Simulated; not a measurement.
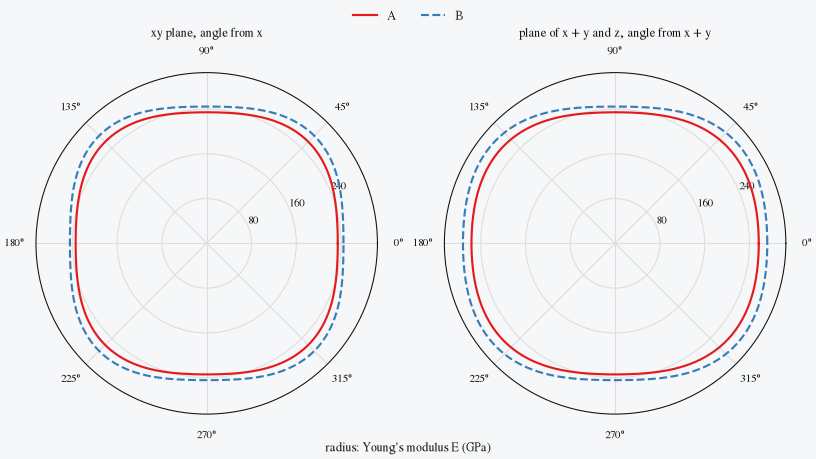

The figure compares two calculations of the directional Young's modulus. The first is for VH₂, space group Fm-3m (No. 225).

Structure:
```
CELL_PARAMETERS angstrom
0.00000 2.05862 2.05862
2.05862 0.00000 2.05862
2.05862 2.05862 0.00000
ATOMIC_POSITIONS crystal
V 0.00000 0.00000 0.00000
H 0.25000 0.25000 0.25000
H 0.75000 0.75000 0.75000
```

Calculation: elastic stress-strain coefficients at zero temperature from small strains of the given cell, Voigt order xx yy zz yz xz xy, Cartesian axes of the cell vectors; plane waves with PAW datasets, Γ-centred k mesh. Level: LDA, no spin polarisation.

wave cutoff 420 eV; k mesh 18×18×18; occupations Fermi–Dirac; smearing width 0.15 eV; ions relaxed; strain amplitude 0.005.

In the second, the cell is compressed by 3.1 % in volume, to 5.64 Å³/atom.

Which of A and B is the second calculation, and what did the change do?

B. The bulk modulus rises from 209.7 to 236.9 GPa (+13 %), the shear modulus rises from 97.1 to 101.6 GPa (+4.6 %), the least Young's modulus over all directions rises from 234.1 to 244.4 GPa (+4.4 %) and the largest rises from 265.1 to 282.4 GPa (+6.5 %). The shift of the bulk modulus amounts to a pressure derivative K′ = −d ln K/d ln V of 3.88.

For both, limits of the calculation: metal sensitive to the k mesh.

Of two timed runs behind this (LDA elastic-constant; inputs of 3 atoms), the shorter took 78 s of wall time and the longer 82 s, on one thread of Arm Neoverse V1. Launch command: `dft run input.yaml --threads 1 --pin off --max-ram 3072MiB --backend cpu --events-out ev --progress --plain --runs-dir out`. The hosts were shared, and the program was a development build.
